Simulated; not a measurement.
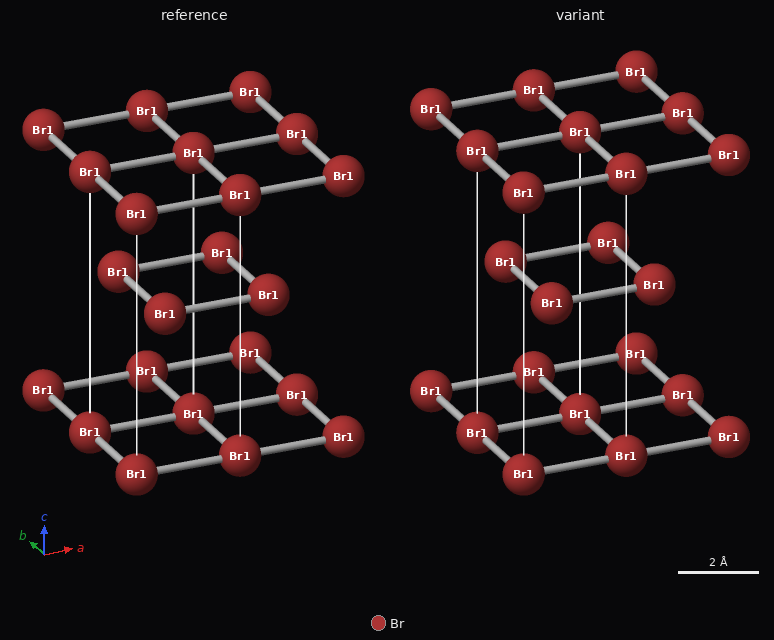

Left: a symmetric starting cell of Br. Right: the same structure after one change, at the same scale. The picture is a ball-and-stick view of the conventional cell (2 times the calculation's cell), repeated 2 × 2 × 1 with one cell outlined, seen from a free direction. Lengths and directions refer to the drawn axes.

Level of theory: DFT PBEsol, scalar-relativistic, plane waves, PAW. Set-up: plane-wave cutoff 420 eV; k-point mesh 20 × 20 × 20; occupations gaussian; smearing width 0.1 eV; no spin polarisation.

Q: What was changed?

A: The cell is strained by +8.2 % along c and −0.8 % across it (volume +6.5 %), the atoms keeping their fractional coordinates. No relaxation follows. The starting cell wasn't computed here and needn't be at equilibrium, so the pressure needn't be due to the change alone.

Q: How do the computed properties respond?

A: The pressure is −0.5 GPa (not all of it need come from the change, since the unchanged cell can be under pressure at this level too). The principal stresses (compression positive) are −0.3 GPa along c and −0.5 GPa across it. All forces vanish by symmetry. Some distances before and after: Br–Br 2.847 → 2.824 Å. The space group stays I4/mmm (No. 139).

Limits of the set-up: an odd number of electrons was run without spin polarisation, which fails if the electron would localise.

The PBEsol single point behind this took 8.1 s of wall time on one thread (processor not recorded). The program was a development build.
